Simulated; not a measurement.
# Molecular dynamics of TiH₂ (part 2 of 2)

Continued. System: TiH₂ (12 atoms in the cell). Method: DFT PBE, scalar-relativistic, plane waves, PAW, no spin polarisation; cutoff 420 eV, 2×2×2 k-mesh, Fermi–Dirac smearing of 0.24 eV. The structure derives from an entry of the Crystallography Open Database. It belongs to a series of runs on one base structure; here: dynamics from the start.

Geometry of the input (Å; fractional positions):
```
4.6091  0.0000  0.0000
0.0000  4.6091  0.0000
0.0000  0.0000  4.6091
Ti 0.0000  0.0000  0.0000
H  0.2500  0.2500  0.2500
H  0.7500  0.7500  0.7500
Ti 0.5000  0.5000  0.0000
H  0.7500  0.7500  0.2500
H  0.2500  0.2500  0.7500
Ti 0.5000  0.0000  0.5000
H  0.7500  0.2500  0.7500
H  0.2500  0.7500  0.2500
Ti 0.0000  0.5000  0.5000
H  0.2500  0.7500  0.7500
H  0.7500  0.2500  0.2500
```

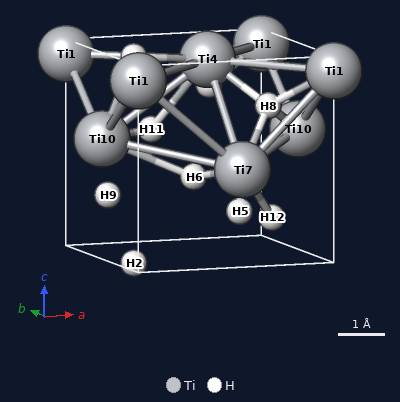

The geometry at step 120 of the log (ball-and-stick view of the cell of the calculation, seen slightly off an axis; atoms are numbered from 1 in the order of the input).

The program's output, continued:
```
md step   100: t =    38.00 fs  T =  2097.1 K  F+E_penalty+E_count = -10126.71138958 eV  E_kin = 3.252815 eV  (7 SCF iters)
md step   101: t =    38.38 fs  T =  2009.4 K  F+E_penalty+E_count = -10126.79311158 eV  E_kin = 3.116774 eV  (5 SCF iters)
md step   102: t =    38.76 fs  T =  2291.4 K  F+E_penalty+E_count = -10126.86693486 eV  E_kin = 3.554222 eV  (5 SCF iters)
md step   103: t =    39.14 fs  T =  2338.4 K  F+E_penalty+E_count = -10126.94450148 eV  E_kin = 3.627074 eV  (6 SCF iters)
md step   104: t =    39.52 fs  T =  2421.0 K  F+E_penalty+E_count = -10127.02781807 eV  E_kin = 3.755211 eV  (6 SCF iters)
md step   105: t =    39.90 fs  T =  2464.9 K  F+E_penalty+E_count = -10127.11285325 eV  E_kin = 3.823421 eV  (6 SCF iters)
md step   106: t =    40.28 fs  T =  2717.3 K  F+E_penalty+E_count = -10127.18764653 eV  E_kin = 4.214873 eV  (5 SCF iters)
md step   107: t =    40.66 fs  T =  2568.6 K  F+E_penalty+E_count = -10127.23053044 eV  E_kin = 3.984254 eV  (5 SCF iters)
md step   108: t =    41.04 fs  T =  2493.4 K  F+E_penalty+E_count = -10127.23864739 eV  E_kin = 3.867510 eV  (5 SCF iters)
md step   109: t =    41.42 fs  T =  2495.4 K  F+E_penalty+E_count = -10127.21726623 eV  E_kin = 3.870677 eV  (6 SCF iters)
md step   110: t =    41.80 fs  T =  2232.6 K  F+E_penalty+E_count = -10127.16921241 eV  E_kin = 3.462994 eV  (7 SCF iters)
md step   111: t =    42.18 fs  T =  2104.9 K  F+E_penalty+E_count = -10127.09403902 eV  E_kin = 3.265001 eV  (5 SCF iters)
md step   112: t =    42.56 fs  T =  2037.0 K  F+E_penalty+E_count = -10126.99820348 eV  E_kin = 3.159625 eV  (5 SCF iters)
md step   113: t =    42.94 fs  T =  1963.1 K  F+E_penalty+E_count = -10126.89199187 eV  E_kin = 3.044966 eV  (5 SCF iters)
md step   114: t =    43.32 fs  T =  2092.8 K  F+E_penalty+E_count = -10126.77431385 eV  E_kin = 3.246107 eV  (5 SCF iters)
md step   115: t =    43.70 fs  T =  2343.6 K  F+E_penalty+E_count = -10126.64750073 eV  E_kin = 3.635177 eV  (6 SCF iters)
md step   116: t =    44.08 fs  T =  2285.4 K  F+E_penalty+E_count = -10126.51621271 eV  E_kin = 3.544869 eV  (5 SCF iters)
md step   117: t =    44.46 fs  T =  2086.2 K  F+E_penalty+E_count = -10126.40655426 eV  E_kin = 3.235954 eV  (5 SCF iters)
md step   118: t =    44.84 fs  T =  2055.0 K  F+E_penalty+E_count = -10126.33055715 eV  E_kin = 3.187506 eV  (5 SCF iters)
md step   119: t =    45.22 fs  T =  2117.2 K  F+E_penalty+E_count = -10126.30414550 eV  E_kin = 3.283961 eV  (5 SCF iters)
md step   120: t =    45.60 fs  T =  2094.9 K  F+E_penalty+E_count = -10126.34047811 eV  E_kin = 3.249432 eV  (7 SCF iters)
md step   121: t =    45.98 fs  T =  2076.2 K  F+E_penalty+E_count = -10126.41661263 eV  E_kin = 3.220399 eV  (5 SCF iters)
md step   122: t =    46.36 fs  T =  1755.1 K  F+E_penalty+E_count = -10126.50889232 eV  E_kin = 2.722430 eV  (5 SCF iters)
md step   123: t =    46.74 fs  T =  1745.3 K  F+E_penalty+E_count = -10126.60126385 eV  E_kin = 2.707178 eV  (6 SCF iters)
md step   124: t =    47.12 fs  T =  1942.7 K  F+E_penalty+E_count = -10126.68559208 eV  E_kin = 3.013438 eV  (5 SCF iters)
md step   125: t =    47.50 fs  T =  1966.5 K  F+E_penalty+E_count = -10126.75991470 eV  E_kin = 3.050239 eV  (6 SCF iters)
md step   126: t =    47.88 fs  T =  1930.4 K  F+E_penalty+E_count = -10126.80661332 eV  E_kin = 2.994208 eV  (5 SCF iters)
md step   127: t =    48.26 fs  T =  2010.6 K  F+E_penalty+E_count = -10126.83229195 eV  E_kin = 3.118712 eV  (5 SCF iters)
md step   128: t =    48.64 fs  T =  2188.5 K  F+E_penalty+E_count = -10126.84810906 eV  E_kin = 3.394695 eV  (5 SCF iters)
md step   129: t =    49.02 fs  T =  2469.1 K  F+E_penalty+E
SCF 299 converged in 5 iterations: F = -10127.297604 eV  dr2 = 1.04e-8
md step   298: t =   113.24 fs  T =  2838.1 K  F+E_penalty+E_count = -10127.29760381 eV  E_kin = 4.402240 eV  (5 SCF iters)
SCF 300 converged in 5 iterations: F = -10127.192250 eV  dr2 = 7.57e-9
md step   299: t =   113.62 fs  T =  2718.3 K  F+E_penalty+E_count = -10127.19224999 eV  E_kin = 4.216409 eV  (5 SCF iters)
iter 1 solved again at ethr=4.54e-5 eV; its pass at ethr=3.10e-3 eV (dr2=2.54e-2 eV) is discarded
SCF iter   1: F=—  HF=-10127.078178 eV  |F-HF|=—  |Δ(HF+E_count)|=         —  Δρ=5.03e-3  dr2=2.51e-2  ethr=4.54e-5  ⟨swp⟩=1.0  Hψ=1409  notcnv=0
preconditioner: auto → Kerker (q_TF=auto, 2.486 Å⁻¹)  [metal: Δε(μ)=0.065 eV  Ē_g=6.324 eV  σ=0.240 eV  W_gap=0.07  n_scr=26 (ndim 8)  ℏωp=18.4 eV  f_vac=0.000  D(μ)=5.97/eV (n_scr^D=56)]
SCF iter   2: F=—  HF=-10127.075354 eV  |F-HF|=—  |Δ(HF+E_count)|=   2.82e-3  Δρ=2.94e-3  dr2=8.87e-3  ethr=4.49e-5  ⟨swp⟩=1.0  Hψ=360  notcnv=0
SCF iter   3: F=—  HF=-10127.073634 eV  |F-HF|=—  |Δ(HF+E_count)|=   1.72e-3  Δρ=2.80e-4  dr2=7.61e-5  ethr=1.58e-5  ⟨swp⟩=1.0  Hψ=360  notcnv=0
SCF iter   4: F=—  HF=-10127.073616 eV  |F-HF|=—  |Δ(HF+E_count)|=   1.83e-5  Δρ=7.84e-5  dr2=6.33e-6  ethr=1.36e-7  ⟨swp⟩=2.0  Hψ=440  notcnv=0
SCF iter   5: F=—  HF=-10127.073613 eV  |F-HF|=—  |Δ(HF+E_count)|=   2.65e-6  Δρ=1.64e-5  dr2=3.11e-7  ethr=1.13e-8  ⟨swp⟩=2.1  Hψ=447  notcnv=0
SCF iter   6: F=—  HF=-10127.073613 eV  |F-HF|=—  |Δ(HF+E_count)|=   8.43e-9  Δρ=5.18e-6  dr2=3.14e-8  ethr=5.56e-10  ⟨swp⟩=3.0  Hψ=672  notcnv=0
SCF iter   7: F=-10127.073613 eV  HF=-10127.073613 eV  |F-HF|=1.19e-9  |Δ(HF+E_count)|=   3.23e-9  Δρ=1.23e-6  dr2=2.38e-9  ethr=2.14e-11  ⟨swp⟩=4.0  Hψ=956  notcnv=0
SCF 301 converged in 7 iterations: F = -10127.073613 eV  dr2 = 2.38e-9
md step   300: t =   114.00 fs  T =  3039.5 K  F+E_penalty+E_count = -10127.07361311 eV  E_kin = 4.714701 eV  (7 SCF iters)
```

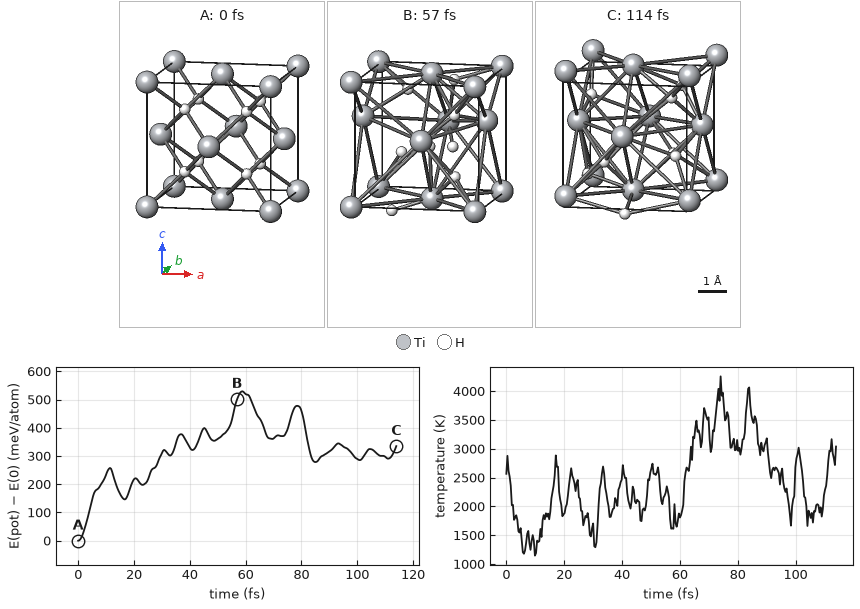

Frames of the molecular dynamics (ball-and-stick, simulation cell, seen slightly off an axis) above the curves, on which the letters mark them. The trajectory kept here has 301 frames over 114 fs. The temperature starts at 2567 K, ranges from 1147 to 4257 K and averages 2797 K over the second half. The potential energy ends 335.0 meV/atom above its first value. With the common drift removed, the root-mean-square displacement is 1.08 Å, and H2 has moved furthest (2.08 Å).

```
SCF converged after 7 iterations
Free energy (F): -10127.073613 eV
Harris-Foulkes:  -10127.073613 eV  (|F-HF|=1.19e-9)
Internal energy: -10125.927107 eV  (E = F + TS)
E sigma→0 (E₀):  -10126.500360 eV
Entropy (-TS):   -1.146506 eV (-95.542 meV/atom)
Fermi energy:    10.175224 eV
--- Per-component energies (eV) ---
  E_band       = -778.127190
  E_kinetic    = 1200.439666
  E_local      = -3874.535181  (includes V_loc(G=0)·N_el)
  E_nonlocal   = 44.007735
  E_hartree    = 1561.850087
  E_xc         = -463.415299
  E_vxc        = -583.238504  (∫ρ·V_xc dr)
  E_paw        = -4194.569738  (= ΣΔE_a)
  E_vpaw       = -688.491358  (= ΣTr[D̂ρ^β])
  E_aug_tail   = -0.009006  (compensation charges beyond the density's cutoff)
  E_ewald      = -4399.695371
  E_smearing   = -1.146506  (= −TS)
  E_closure    = 0.000000  (closes the sum)
  Σ components = -10127.073613   (vs F -10127.073613, Δ=0.00e0)
--- Forces (eV/Å), atoms counted from 1 ---
  atom   1  Ti    -0.37755469     0.01323226     1.46986727
  atom   2  H     -0.78183800     0.33378439     0.82009893
  atom   3  H     -0.64979340     0.49155280     0.43501030
  atom   4  Ti     1.31244359     1.10341179    -0.69482995
  atom   5  H     -0.29033972     0.75225317     0.14044038
  atom   6  H     -0.88110213    -0.35999084     0.51528168
  atom   7  Ti     1.26696310    -1.56436101     0.79943894
  atom   8  H     -0.97409183    -1.47224467     0.70025758
  atom   9  H      0.69521888     0.11064928    -0.11109446
  atom  10  Ti     0.78091204     0.43889750    -1.32045860
  atom  11  H      0.99545833     0.46255642    -2.41988911
  atom  12  H     -1.09626036    -0.30974545    -0.33413101
  max |Σ_I F_I| component: 1.58e-5 eV/Å
--- MD trajectory: 300 steps, t = 0.0 → 114.0 fs ---
  final state: T = 3039.5 K   F+E_penalty+E_count = -10127.07361311 eV   E_kin = 4.714701 eV
```

Trajectory as extended XYZ (Å, eV, eV/Å), 8 of the 301 frames kept, from step=0 to step=300:
```
12
Lattice="4.6091 0.0000 0.0000 0.0000 4.6091 0.0000 0.0000 0.0000 4.6091" Properties=species:S:1:pos:R:3:forces:R:3 step=0 time_fs=0.0 energy=-10131.09358 temperature=2566.7
Ti    0.0000    0.0000    0.0000    0.0000   0.0000   0.0000
H     1.1523    1.1523    1.1523    0.0000   0.0000   0.0000
H     3.4568    3.4568    3.4568    0.0000   0.0000   0.0000
Ti    2.3046    2.3046    0.0000    0.0000   0.0000   0.0000
H     3.4568    3.4568    1.1523    0.0000   0.0000   0.0000
H     1.1523    1.1523    3.4568    0.0000   0.0000   0.0000
Ti    2.3046    0.0000    2.3046    0.0000   0.0000   0.0000
H     3.4568    1.1523    3.4568    0.0000   0.0000   0.0000
H     1.1523    3.4568    1.1523    0.0000   0.0000   0.0000
Ti    0.0000    2.3046    2.3046    0.0000   0.0000   0.0000
H     1.1523    3.4568    3.4568    0.0000   0.0000   0.0000
H     3.4568    1.1523    1.1523    0.0000   0.0000   0.0000
12
Lattice="4.6091 0.0000 0.0000 0.0000 4.6091 0.0000 0.0000 0.0000 4.6091" Properties=species:S:1:pos:R:3:forces:R:3 step=43 time_fs=16.3 energy=-10129.32443 temperature=2357.8
Ti   -0.1250   -0.0247   -0.1362    1.0671   0.6740  -0.2542
H     1.0159    1.4542    1.1108    0.8121  -0.6974  -0.3506
H     3.7939    3.8983    3.0752   -0.6514  -0.8850  -0.5528
Ti    2.3776    2.2907   -0.0662   -0.7090   0.4664   0.3407
H     3.4954    3.3903    1.0384   -0.1993   0.2289   0.0656
H     1.3634    1.3254    3.3586   -0.7412  -0.5109  -0.1677
Ti    2.3984    0.1117    2.2028   -0.8192  -0.2916  -0.8058
H     3.3103    1.2720    3.2373    0.3799   0.0786   0.7603
H     0.8952    3.6624    0.9253    1.2946  -0.7598   0.8043
Ti   -0.0254    2.2612    2.4090    0.3341   1.0015  -1.3177
H     1.0772    3.6303    3.0460    0.2935  -0.0978   0.9077
H     3.8078    0.9508    1.1603   -1.0611   0.7931   0.5702
12
Lattice="4.6091 0.0000 0.0000 0.0000 4.6091 0.0000 0.0000 0.0000 4.6091" Properties=species:S:1:pos:R:3:forces:R:3 step=86 time_fs=32.7 energy=-10127.46660 temperature=2399.4
Ti   -0.0819   -0.1116   -0.3029    1.2313   0.9231   1.9622
H     0.9599    1.5780    0.7960    0.2548  -0.7519  -0.1646
H     3.6062    3.3684    3.2974   -1.8587   1.6476   1.1690
Ti    2.4534    2.2431   -0.2304   -1.0557   0.5383   1.3900
H     3.1195    3.1722    1.3589    0.9156   0.0977  -0.3371
H     1.4887    1.5580    2.5552    0.9137  -0.2197   1.0334
Ti    2.4505    0.1480    2.1228   -0.3591  -1.1039  -0.5119
H     3.3952    1.0468    3.4216    0.5759   0.0738  -0.2601
H     1.4944    3.5998    1.1242   -0.9787  -0.3562  -0.7783
Ti   -0.0213    2.3448    2.6120    0.5785  -1.8808  -3.7297
H     1.4738    3.0713    3.1700   -0.1791   1.6648   0.1085
H     3.5787    1.2692    1.0130   -0.0384  -0.6327   0.1185
12
Lattice="4.6091 0.0000 0.0000 0.0000 4.6091 0.0000 0.0000 0.0000 4.6091" Properties=species:S:1:pos:R:3:forces:R:3 step=129 time_fs=49.0 energy=-10126.84060 temperature=2469.1
Ti    0.0017   -0.1204   -0.3284    0.4907   1.1983  -0.1558
H     0.6388    1.9078   -0.3533    0.1589  -0.3296   0.4298
H     3.0888    4.1239    3.4757    0.3865  -1.7823   1.2270
Ti    2.4940    2.2744   -0.2851   -0.7661   0.8759   0.8198
H     3.5003    3.6566    0.8107   -0.4176  -0.5668   0.5429
H     2.2352    1.9941    1.6063   -0.7196   0.1446   0.3044
Ti    2.5814    0.2818    2.1322   -1.4869  -0.2636  -2.2221
H     3.6345    1.0228    3.4851   -0.7340   1.1646  -0.8727
H     0.7642    3.8800    0.9906    1.7618  -0.7598   1.6222
Ti    0.0213    2.3253    2.6678    0.3193   0.0143  -2.8094
H     1.3833    3.4439    2.8577    0.5316   0.7741   1.0473
H     3.6114    1.2612    0.8890    0.4752  -0.4699   0.0666
12
Lattice="4.6091 0.0000 0.0000 0.0000 4.6091 0.0000 0.0000 0.0000 4.6091" Properties=species:S:1:pos:R:3:forces:R:3 step=171 time_fs=65.0 energy=-10125.88909 temperature=3182.6
Ti    0.1666   -0.1663   -0.3019    0.9346   0.8478   1.7484
H     1.0518    1.8098   -0.6680   -0.6757  -1.4750   0.6296
H     3.1540    4.0114    3.8849   -0.3290  -0.3023  -0.3763
Ti    2.6561    2.3289   -0.3166    0.4302  -0.3241   2.5656
H     3.6363    2.8689    1.5243   -1.6804   2.4130  -2.8821
H     2.5378    2.2475    1.8837   -0.1643  -0.9761   0.8471
Ti    2.6222    0.2730    2.0942   -1.0305  -2.1000   0.3563
H     3.6904    0.8285    3.3507    0.3630   1.3164  -0.0312
H     1.5160    3.3851    1.1755   -0.4307   0.5170  -0.5634
Ti    0.0578    2.3040    2.5533    2.7542  -0.9696  -0.2271
H     1.5568    3.4453    3.6056   -0.9036   0.7244  -1.3190
H     3.4762    0.8654    0.7357    0.7322   0.3284  -0.7478
12
Lattice="4.6091 0.0000 0.0000 0.0000 4.6091 0.0000 0.0000 0.0000 4.6091" Properties=species:S:1:pos:R:3:forces:R:3 step=214 time_fs=81.3 energy=-10126.28514 temperature=3003.6
Ti    0.4020   -0.1930   -0.1914    1.8787   0.3636  -2.0634
H     1.5633    1.0961    0.0265   -0.5258  -1.0678   0.7815
H     3.8322    3.7060    3.2898   -0.4338  -0.4894  -0.2290
Ti    2.7177    2.2256   -0.2167    0.6851   0.7885   1.1300
H     3.8919    3.4480    0.5629   -0.9490  -0.9008   1.6903
H     2.8121    2.3932    2.7711   -0.2478  -0.4575  -2.6046
Ti    2.5538    0.2302    2.0689    1.6370   0.5143  -0.5260
H     4.0712    1.1644    3.1307   -0.7484  -1.7117   1.3606
H     1.0963    2.9955    0.7434    0.8856  -0.1523  -0.3575
Ti    0.1801    2.3686    2.2829    0.6968   1.4057  -1.9140
H     1.2890    3.7596    2.3481   -0.9214   0.0624   1.1881
H     3.7803    0.6449    0.4494   -1.9570   1.6450   1.5438
12
Lattice="4.6091 0.0000 0.0000 0.0000 4.6091 0.0000 0.0000 0.0000 4.6091" Properties=species:S:1:pos:R:3:forces:R:3 step=257 time_fs=97.7 energy=-10127.32145 temperature=2039.2
Ti    0.5711   -0.2538   -0.0633   -1.7637   0.3145   0.0154
H     2.2614    0.1313    0.3921    0.1238  -0.0729  -1.6902
H     3.7686    3.2490    3.4783    0.0210   0.0411   0.0318
Ti    2.6652    2.0370   -0.1517   -1.2620   1.6231  -0.9822
H     3.6457    3.5254    1.2362    0.5442  -0.3462  -0.4923
H     1.6786    1.6868    1.2300    0.1676  -0.8878   1.1945
Ti    2.5604    0.1863    2.0346    0.0053  -0.3633   1.8517
H     4.2768    0.2593    2.9272   -0.2094   1.4623   0.0310
H     0.7471    2.5855    0.3601    0.2567  -0.0188  -0.3569
Ti    0.3847    2.4252    2.2377   -0.8035  -0.7093  -0.2800
H     1.0089    3.9349    2.9507    1.1272  -0.0850  -0.7765
H     3.5983    1.2168    0.9004    1.7928  -0.9576   1.4536
12
Lattice="4.6091 0.0000 0.0000 0.0000 4.6091 0.0000 0.0000 0.0000 4.6091" Properties=species:S:1:pos:R:3:forces:R:3 step=300 time_fs=114.0 energy=-10127.07361 temperature=3039.5
Ti    0.5505   -0.2384   -0.1036   -0.3776   0.0132   1.4699
H     2.7566   -0.2382   -0.6807   -0.7818   0.3338   0.8201
H     4.1697    2.9593    3.5961   -0.6498   0.4916   0.4350
Ti    2.5669    2.0201   -0.1760    1.3124   1.1034  -0.6948
H     3.8361    3.0780    1.0479   -0.2903   0.7523   0.1404
H     1.6695    1.1443    0.9677   -0.8811  -0.3600   0.5153
Ti    2.5621    0.1759    2.0966    1.2670  -1.5644   0.7994
H     4.1332    1.3960    3.3877   -0.9741  -1.4722   0.7003
H     0.7635    2.5273    0.2771    0.6952   0.1106  -0.1111
Ti    0.4788    2.2293    2.2851    0.7809   0.4389  -1.3205
H     0.5934    3.8640    2.9809    0.9955   0.4626  -2.4199
H     4.4138    0.8157    1.3397   -1.0963  -0.3097  -0.3341
```

Summary:

```json
{"quantity": "outcome", "value": "finished"}
{"quantity": "mean temperature over the second half", "value": "2797 K"}
{"quantity": "trajectory", "value": "300 steps, 114 fs"}
{"quantity": "ensemble", "value": "nvt_langevin"}
{"quantity": "temperature in the input", "value": "2800.0 K"}
{"quantity": "time step", "value": "0.38 fs"}
{"quantity": "space group of the start (tolerance 0.01 Å)", "value": "Fm-3m (225)"}
{"quantity": "electrons treated", "value": "56"}
{"quantity": "potential energy (free energy of the electrons) (last step)", "value": "−10127.0736 eV"}
{"quantity": "Fermi energy (last step)", "value": "10.175 eV"}
{"quantity": "largest force (length of the vector) (last step)", "value": "2.657 eV/Å"}
{"quantity": "wall time", "value": "6.9 min"}
{"quantity": "peak memory", "value": "0.38 GiB"}
```

The input asks for low accuracy. The k-point mesh may be coarse for a cell of this size, so the results may not be converged. So short a trajectory is not equilibrated. The logged temperature at the start can lie below the typed one, since it is counted over all degrees of freedom.

Hardware: one thread of Arm Neoverse V2. The host was shared with other jobs. The program was a development build.
